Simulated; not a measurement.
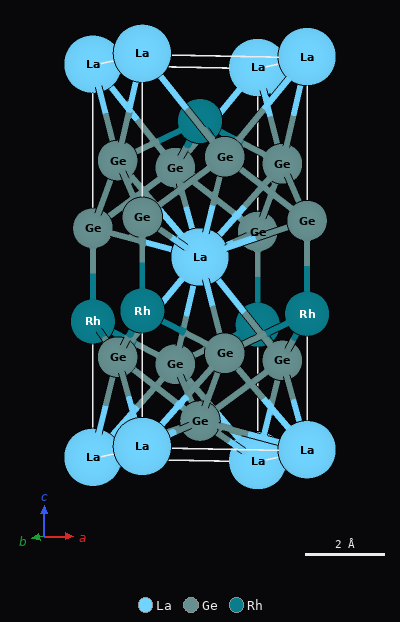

Fig. 1: The starting structure (ball-and-stick view of the cell 2 times as large as that of the calculation, set on its symmetry axes, seen at an oblique angle). An atom can appear more than once, as a periodic image.

**Run report: LaGe$_{3}$Rh, geometry relaxation (part 1 of 2)**

System: LaGe$_{3}$Rh (5 atoms in the cell).
Method: DFT PBEsol, scalar-relativistic, plane waves, PAW, no spin polarisation.

The structure derives from a Materials Project entry. It belongs to a series of runs on one base structure; here: Eu -> La on all its sites, cell and atoms relaxed.

## Input
```yaml
crystal:
  lattice:
    - [-2.2011257316, 2.2011257316, 5.0422600678]
    - [2.2011257316, -2.2011257316, 5.0422600678]
    - [2.2011257316, 2.2011257316, -5.0422600678]
  atoms:
    - { symbol: La, position: [0.0030398659, 0.0030398659, 0.0] }
    - { symbol: Ge, position: [0.2441549023, 0.7441549023, 0.5] }
    - { symbol: Ge, position: [0.7441549023, 0.2441549023, 0.5] }
    - { symbol: Ge, position: [0.5857436744, 0.5857436744, 0.0] }
    - { symbol: Rh, position: [0.348706665, 0.348706665, 0.0] }
basis:
  ecutwfc: 420
kpoints:
  mp_grid: { grid: [10, 10, 10] }
hamiltonian:
  xc: pbesol
scf:
  occupations: { method: gaussian, width: 0.05 }
output:
  forces: true
  stress: true
  eigenvalues: true
relax:
  adjacent_minimum: "off"
  f_tol: 0.01
  max_steps: 50
  cell: { stress_tol: 0.1 }
```

Command:
```bash
dft run input.yaml --threads 8 --pin off --max-ram 14336MiB --backend cpu --events-out ev --progress --plain --runs-dir out
```

## What the program printed
```
Engine: dft, x86_64-unknown-linux-gnu
Pseudopotentials: kind: paw
Pseudopotential: La, paw, valence charge 11, recommended cutoff 420 eV (normal), La.paw
Pseudopotential: Ge, paw, valence charge 14, recommended cutoff 420 eV (normal), Ge.paw
Pseudopotential: Rh, paw, valence charge 17, recommended cutoff 420 eV (normal), Rh.paw
Functional definition: PBEsol
  exchange = pbesol_x
  correlation = pbesol_c
Crystal: 5 atoms, lattice volume = 97.718 Å³
Basis set: ecut = 420 eV, 1929 PW (Γ), exchange–correlation on 80×80×80 points (8 copies of the dense FFT grid, shifted against one another)
Bands: 42, of which v1, the nominal top of the filled ones, is band 35 counted from 1 (34 counted from 0)
Symmetry: 8 space group operations
Space group: I4mm (ITA 107), of the structure as read, at distance tolerance 4.6e-5 Å
k-points: 102 of 1000 (time reversal used)
Non-local potential: La, projectors of the file, l = 0: 3, l = 1: 2, l = 2: 2, l = 3: 3
Non-local potential: Ge, projectors of the file, l = 0: 2, l = 1: 2, l = 2: 3, l = 3: 1
Non-local potential: Rh, projectors of the file, l = 0: 3, l = 1: 2, l = 2: 2, l = 3: 1
PAW form: soft (Blöchl's): semilocal exchange-correlation on the pseudo side does not see the compensation charge
PAW frozen core: La, regenerated for the run's functional, and the local potential with it (the file was generated under x = pbe(κ = 0.804, μ = 0.2195149727645171), c = pbe(β = 0.06672455060314922))
PAW frozen core: Ge, regenerated for the run's functional, and the local potential with it (the file was generated under x = pbe(κ = 0.804, μ = 0.2195149727645171), c = pbe(β = 0.06672455060314922))
PAW frozen core: Rh, regenerated for the run's functional, and the local potential with it (the file was generated under x = pbe(κ = 0.804, μ = 0.2195149727645171), c = pbe(β = 0.06672455060314922))
PAW one-centre angular grid: La, 590 points (default); XC on 64 Gauss nodes
PAW one-centre angular grid: Ge, 590 points (default); XC on 64 Gauss nodes
PAW one-centre angular grid: Rh, 590 points (default); XC on 64 Gauss nodes
Initial density: superposition of atomic densities (neutral atoms: chi_scale 0, normalization atom), corrected by the library's trained network
Initial wavefunctions: pseudopotential atomic-orbital guess
Functional: x = pbesol(κ = 0.804, μ = 0.12345679012345678), c = pbesol(β = 0.046)
SCF iter   1: F=—  HF=-25264.600587 eV  |F-HF|=—  |Δ(HF+E_count)|=         —  Δρ=6.92e-3  dr2=6.39e-2  ethr=1.77e-3  ⟨swp⟩=5.7  Hψ=14204  notcnv=0
preconditioner: auto → Kerker (q_TF=auto, 2.581 Å⁻¹)  [metal: Δε(μ)=0.016 eV  Ē_g=17.206 eV  σ=0.050 eV  W_gap=0.18  n_scr=32 (ndim 8)  ℏωp=29.1 eV  f_vac=0.000  D(μ)=1.75/eV (n_scr^D=10)]
SCF iter   2: F=—  HF=-25264.593613 eV  |F-HF|=—  |Δ(HF+E_count)|=   6.97e-3  Δρ=2.91e-3  dr2=9.53e-3  ethr=9.13e-5  ⟨swp⟩=2.1  Hψ=8672  notcnv=0  defer=221
SCF iter   3: F=—  HF=-25264.592922 eV  |F-HF|=—  |Δ(HF+E_count)|=   6.91e-4  Δρ=1.45e-3  dr2=1.88e-3  ethr=1.36e-5  ⟨swp⟩=2.0  Hψ=5532  notcnv=0  defer=221
SCF iter   4: F=—  HF=-25264.592790 eV  |F-HF|=—  |Δ(HF+E_count)|=   1.32e-4  Δρ=2.62e-4  dr2=1.42e-4  ethr=2.69e-6  ⟨swp⟩=2.0  Hψ=5351  notcnv=0  defer=221
SCF iter   5: F=—  HF=-25264.592750 eV  |F-HF|=—  |Δ(HF+E_count)|=   3.95e-5  Δρ=1.60e-4  dr2=2.69e-5  ethr=2.03e-7  ⟨swp⟩=2.0  Hψ=7511  notcnv=0  defer=221
SCF iter   6: F=—  HF=-25264.592748 eV  |F-HF|=—  |Δ(HF+E_count)|=   1.90e-6  Δρ=4.17e-5  dr2=2.03e-6  ethr=3.84e-8  ⟨swp⟩=2.0  Hψ=7174  notcnv=0  defer=221
SCF iter   7: F=—  HF=-25264.592747 eV  |F-HF|=—  |Δ(HF+E_count)|=   9.48e-7  Δρ=1.71e-5  dr2=4.25e-7  ethr=2.90e-9  ⟨swp⟩=2.0  Hψ=7195  notcnv=0  defer=221
SCF iter   8: F=-25264.592747 eV  HF=-25264.592747 eV  |F-HF|=8.44e-8  |Δ(HF+E_count)|=   5.19e-8  Δρ=6.43e-6  dr2=4.24e-8  ethr=1.43e-10  ⟨swp⟩=9.2  Hψ=18282  notcnv=0
SCF 1 converged in 8 iterations: F = -25264.592747 eV  dr2 = 4.24e-8
  greatest PAW one-centre occupation: 1.000 electrons in one spin orbital (limit 2), on the Rh atom at site 4 (counted from 0), in its partial waves of l = 0
relax step   1: F+E_penalty+E_count = -25264.59274729 eV  Δ(F+E_penalty+E_count) = +0.000e0 eV  max|allowed force component| = 2.068e-1 eV/Å  Δτ_max = 0.0000 Å  P = -1.024 GPa  Ω = 97.718 Å³  (8 SCF iters, dr2 threshold 1.00e-7 eV, accepted)
Crystal: 5 atoms, lattice volume = 96.575 Å³
Basis set: ecut = 420 eV, 1921 PW (Γ), exchange–correlation on 80×80×80 points (8 copies of the dense FFT grid, shifted against one another)
Initial density: handed on by an earlier stage of this run
Initial wavefunctions: those handed on with the density
iter 1 solved again at ethr=6.44e-5 eV; its pass at ethr=3.10e-3 eV (dr2=4.51e-2 eV) is discarded
SCF iter   1: F=—  HF=-25264.606693 eV  |F-HF|=—  |Δ(HF+E_count)|=         —  Δρ=4.33e-3  dr2=4.44e-2  ethr=6.44e-5  ⟨swp⟩=1.2  Hψ=20927  notcnv=0
preconditioner: auto → Kerker (q_TF=auto, 2.586 Å⁻¹)  [metal: Δε(μ)=0.019 eV  Ē_g=17.303 eV  σ=0.050 eV  W_gap=0.22  n_scr=32 (ndim 8)  ℏωp=29.3 eV  f_vac=0.000  D(μ)=1.98/eV (n_scr^D=10)]
SCF iter   2: F=—  HF=-25264.601013 eV  |F-HF|=—  |Δ(HF+E_count)|=   5.68e-3  Δρ=2.37e-3  dr2=1.17e-2  ethr=6.35e-5  ⟨swp⟩=2.0  Hψ=5853  notcnv=0
SCF iter   3: F=—  HF=-25264.599192 eV  |F-HF|=—  |Δ(HF+E_count)|=   1.82e-3  Δρ=1.28e-3  dr2=5.81e-3  ethr=1.67e-5  ⟨swp⟩=2.0  Hψ=5093  notcnv=0
SCF iter   4: F=—  HF=-25264.597570 eV  |F-HF|=—  |Δ(HF+E_count)|=   1.62e-3  Δρ=3.86e-4  dr2=1.54e-4  ethr=8.30e-6  ⟨swp⟩=2.0  Hψ=6114  notcnv=0
SCF iter   5: F=—  HF=-25264.597559 eV  |F-HF|=—  |Δ(HF+E_count)|=   1.06e-5  Δρ=1.51e-4  dr2=1.67e-5  ethr=2.21e-7  ⟨swp⟩=2.0  Hψ=7769  notcnv=0
SCF iter   6: F=—  HF=-25264.597546 eV  |F-HF|=—  |Δ(HF+E_count)|=   1.25e-5  Δρ=7.03e-5  dr2=3.58e-6  ethr=2.38e-8  ⟨swp⟩=2.0  Hψ=7353  notcnv=0
SCF iter   7: F=-25264.597546 eV  HF=-25264.597546 eV  |F-HF|=5.54e-8  |Δ(HF+E_count)|=   2.36e-7  Δρ=1.92e-5  dr2=2.64e-7  ethr=7.14e-10  ⟨swp⟩=6.0  Hψ=22046  notcnv=0
SCF 2 converged in 7 iterations: F = -25264.597546 eV  dr2 = 2.64e-7
relax step   2: F+E_penalty+E_count = -25264.59754612 eV  Δ(F+E_penalty+E_count) = -4.799e-3 eV  max|allowed force component| = 1.809e-1 eV/Å  Δτ_max = 0.0457 Å  P = +0.449 GPa  Ω = 96.575 Å³  energy of the carried Pulay correction = +2.441e-4 eV  (7 SCF iters, dr2 threshold 5.00e-7 eV, accepted)
Crystal: 5 atoms, lattice volume = 96.926 Å³
iter 1 solved again at ethr=9.79e-6 eV; its pass at ethr=3.10e-3 eV (dr2=6.85e-3 eV) is discarded
SCF iter   1: F=—  HF=-25264.602530 eV  |F-HF|=—  |Δ(HF+E_count)|=         —  Δρ=1.61e-3  dr2=7.03e-3  ethr=9.79e-6  ⟨swp⟩=2.9  Hψ=20264  notcnv=0
preconditioner: auto → Kerker (q_TF=auto, 2.584 Å⁻¹)  [metal: Δε(μ)=0.020 eV  Ē_g=17.312 eV  σ=0.050 eV  W_gap=0.22  n_scr=32 (ndim 8)  ℏωp=29.2 eV  f_vac=0.000  D(μ)=1.79/eV (n_scr^D=10)]
SCF iter   2: F=—  HF=-25264.601630 eV  |F-HF|=—  |Δ(HF+E_count)|=   9.00e-4  Δρ=9.22e-4  dr2=2.13e-3  ethr=9.79e-6  ⟨swp⟩=2.0  Hψ=5116  notcnv=0
SCF iter   3: F=—  HF=-25264.601285 eV  |F-HF|=—  |Δ(HF+E_count)|=   3.45e-4  Δρ=5.15e-4  dr2=1.06e-3  ethr=3.04e-6  ⟨swp⟩=2.0  Hψ=4722  notcnv=0
SCF iter   4: F=—  HF=-25264.600993 eV  |F-HF|=—  |Δ(HF+E_count)|=   2.92e-4  Δρ=1.41e-4  dr2=1.66e-5  ethr=1.52e-6  ⟨swp⟩=2.0  Hψ=5813  notcnv=0
SCF iter   5: F=—  HF=-25264.600997 eV  |F-HF|=—  |Δ(HF+E_count)|=   3.30e-6  Δρ=5.54e-5  dr2=2.40e-6  ethr=2.38e-8  ⟨swp⟩=2.0  Hψ=7624  notcnv=0
SCF iter   6: F=-25264.600994 eV  HF=-25264.600994 eV  |F-HF|=7.21e-8  |Δ(HF+E_count)|=   2.40e-6  Δρ=1.92e-5  dr2=3.58e-7  ethr=7.14e-10  ⟨swp⟩=7.2  Hψ=20612  notcnv=0
SCF 3 converged in 6 iterations: F = -25264.600994 eV  dr2 = 3.58e-7
relax step   3: F+E_penalty+E_count = -25264.60099407 eV  Δ(F+E_penalty+E_count) = -3.448e-3 eV  max|allowed force component| = 2.208e-2 eV/Å  Δτ_max = 0.0207 Å  P = -0.002 GPa  Ω = 96.926 Å³  energy of the carried Pulay correction = +1.687e-4 eV  (6 SCF iters, dr2 threshold 5.00e-7 eV, accepted)
Crystal: 5 atoms, lattice volume = 96.938 Å³
iter 1 solved again at ethr=2.17e-8 eV; its pass at ethr=3.10e-3 eV (dr2=1.52e-5 eV) is discarded
SCF iter   1: F=—  HF=-25264.601025 eV  |F-HF|=—  |Δ(HF+E_count)|=         —  Δρ=1.36e-4  dr2=1.63e-5  ethr=2.17e-8  ⟨swp⟩=2.1  Hψ=19745  notcnv=0
preconditioner: auto → Kerker (q_TF=auto, 2.584 Å⁻¹)  [metal: Δε(μ)=0.024 eV  Ē_g=17.306 eV  σ=0.050 eV  W_gap=0.26  n_scr=32 (ndim 8)  ℏωp=29.2 eV  f_vac=0.000  D(μ)=1.80/eV (n_scr^D=10)]
SCF iter   2: F=—  HF=-25264.601023 eV  |F-HF|=—  |Δ(HF+E_count)|=   2.48e-6  Δρ=7.50e-5  dr2=6.37e-6  ethr=2.17e-8  ⟨swp⟩=1.1  Hψ=4297  notcnv=0
SCF iter   3: F=—  HF=-25264.601021 eV  |F-HF|=—  |Δ(HF+E_count)|=   1.63e-6  Δρ=4.00e-5  dr2=2.73e-6  ethr=9.11e-9  ⟨swp⟩=2.0  Hψ=7757  notcnv=0
SCF iter   4: F=—  HF=-25264.601021 eV  |F-HF|=—  |Δ(HF+E_count)|=   3.98e-7  Δρ=1.37e-5  dr2=3.44e-7  ethr=3.90e-9  ⟨swp⟩=2.0  Hψ=5189  notcnv=0
SCF iter   5: F=-25264.601021 eV  HF=-25264.601021 eV  |F-HF|=1.38e-8  |Δ(HF+E_count)|=   7.69e-8  Δρ=4.23e-6  dr2=1.91e-8  ethr=4.35e-11  ⟨swp⟩=3.9  Hψ=18810  notcnv=0
SCF 4 converged in 5 iterations: F = -25264.601021 eV  dr2 = 1.91e-8
relax step   4: F+E_penalty+E_count = -25264.60102090 eV  Δ(F+E_penalty+E_count) = -2.683e-5 eV  max|allowed force component| = 5.127e-3 eV/Å  Δτ_max = 0.0015 Å  P = -0.003 GPa  Ω = 96.938 Å³  energy of the carried Pulay correction = +1.663e-4 eV  (5 SCF iters, dr2 threshold 3.05e-8 eV, accepted)
Initial wavefunctions: pseudopotential atomic-orbital guess (no wavefunctions were taken with the density)
iter 1 solved again at ethr=1.76e-7 eV; its pass at ethr=3.10e-3 eV (dr2=1.24e-4 eV) is discarded
SCF iter   1: F=—  HF=-25264.600857 eV  |F-HF|=—  |Δ(HF+E_count)|=         —  Δρ=1.00e-5  dr2=3.26e-8  ethr=1.76e-7  ⟨swp⟩=3.8  Hψ=26700  notcnv=0
eigensolver tolerance schedule: the retry pair's looser diagonalisation over-reported the residual by 3786.71 of it (diagonalisation noise at 0.27 of the residual, at the tolerance the schedule requests for it); recorded, not acted on — ethr = c·dr2/N_el stays at c = 1.0e-1
preconditioner: auto → Kerker (q_TF=auto, 2.584 Å⁻¹)  [metal: Δε(μ)=0.024 eV  Ē_g=17.305 eV  σ=0.050 eV  W_gap=0.26  n_scr=32 (ndim 8)  ℏωp=29.2 eV  f_vac=0.000  D(μ)=1.80/eV (n_scr^D=10)]
SCF iter   2: F=—  HF=-25264.600859 eV  |F-HF|=—  |Δ(HF+E_count)|=   2.07e-6  Δρ=6.10e-6  dr2=1.81e-8  ethr=4.66e-11  ⟨swp⟩=2.7  Hψ=8380  notcnv=0
SCF iter   3: F=—  HF=-25264.600859 eV  |F-HF|=—  |Δ(HF+E_count)|=   2.39e-9  Δρ=2.00e-6  dr2=4.11e-9  ethr=2.58e-11  ⟨swp⟩=2.4  Hψ=7216  notcnv=0
SCF iter   4: F=—  HF=-25264.600859 eV  |F-HF|=—  |Δ(HF+E_count)|=   1.30e-9  Δρ=6.37e-7  dr2=7.15e-10  ethr=5.87e-12  ⟨swp⟩=2.0  Hψ=6880  notcnv=0
SCF iter   5: F=-25264.600859 eV  HF=-25264.600859 eV  |F-HF|=1.16e-10  |Δ(HF+E_count)|=  6.55e-11  Δρ=2.85e-7  dr2=1.28e-10  ethr=1.00e-12  ⟨swp⟩=3.9  Hψ=18122  notcnv=0
SCF 5 converged in 5 iterations: F = -25264.600859 eV  dr2 = 1.28e-10
relax step   5: F+E_penalty+E_count = -25264.60085878 eV  Δ(F+E_penalty+E_count) = +1.621e-4 eV  max|allowed force component| = 5.087e-3 eV/Å  Δτ_max = 0.0000 Å  P = -0.002 GPa  Ω = 96.938 Å³  stress off target by 3.26e-3 GPa  SCF on the basis re-selected at this cell (its energy is not comparable with the rows above)  (5 SCF iters)
```

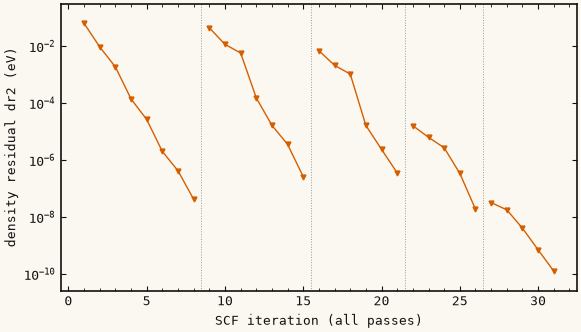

Fig. 2: Convergence of the self-consistent field: density residual dr2 against the SCF iteration. The dotted lines part the SCF passes of the relaxation: geometry steps, rejected trials and re-solves on a re-selected basis. The 5 passes take 5 to 8 iterations each, 31 in all.

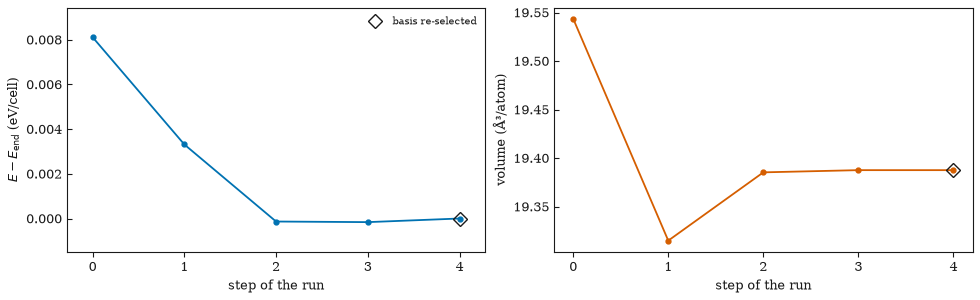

Fig. 3: Progress of the relaxation, step by step (the first geometry is step 0 here and step 1 in the log).

Time and hardware: the PBEsol cell relaxation behind this (5 atoms in its input) took 13 s on 8 threads of AMD EPYC 9R45 (Zen 5), with a peak memory of 0.86 GiB. The host was shared, and the program was a development build.
